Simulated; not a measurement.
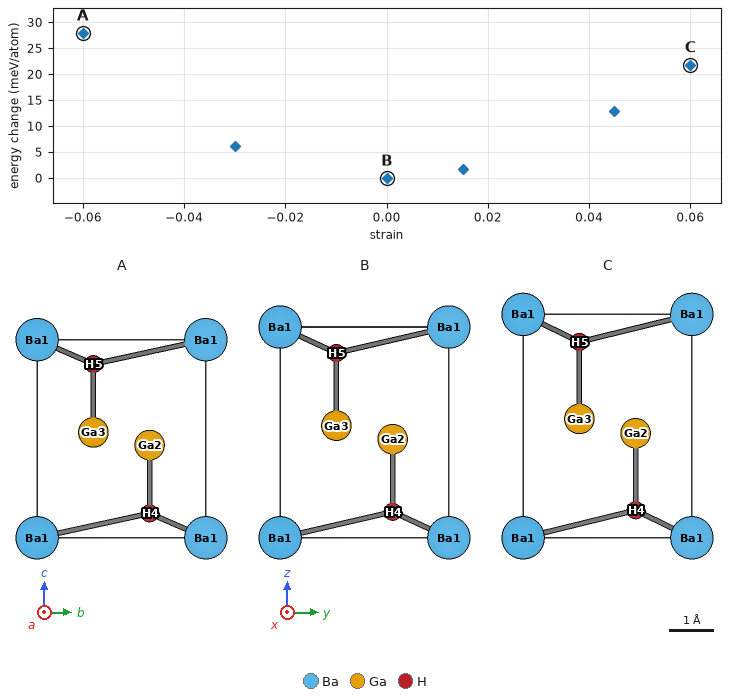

A scan of solid BaGa₂H₂ (P-3m1): the cell is strained along z alone, with the atoms kept at their fractional coordinates. x, y and z are the Cartesian axes of the input. The lettered frames are marked on the plot. The picture is a ball-and-stick view of the cell of the calculation, repeated 2 × 1 × 1 with one cell outlined, seen along the a axis.

All numbers below come from DFT r2SCAN, scalar-relativistic, plane waves, PAW. Set-up: plane-wave cutoff 500 eV; k-point mesh 12 × 12 × 10; occupations gaussian; smearing width 0.15 eV; no spin polarisation. Energies (free energies at the smearing named) are counted from the cell as listed in its source, which wasn't relaxed.

Q: What does the scan show?

A: Of the computed points the lowest is at the strain 0.00, 0.0 meV/atom. The end points stand at 28.0 meV/atom (−0.06) and 21.8 meV/atom (0.06). The distortion keeps the space group P-3m1. At the strain −0.06 the cell of the drawing goes c 4.899 → 4.605 Å.

The computed points:

| strain | energy change (meV/atom) |
| --- | --- |
| −0.060 | 28.0 |
| −0.030 | 6.2 |
| 0.000 | 0.0 |
| 0.015 | 1.7 |
| 0.045 | 12.9 |
| 0.060 | 21.8 |

Timing: 6 of the runs behind this (r2SCAN single point; inputs of 5 atoms) took 49 to 56 s of wall time each (median 52 s), on one thread of Arm Neoverse V1. Launch command: `dft run input.yaml --threads 1 --pin off --max-ram 2560MiB --backend cpu --events-out ev --progress --plain --runs-dir out`. The hosts were shared, so the times are rough. The program was a development build.
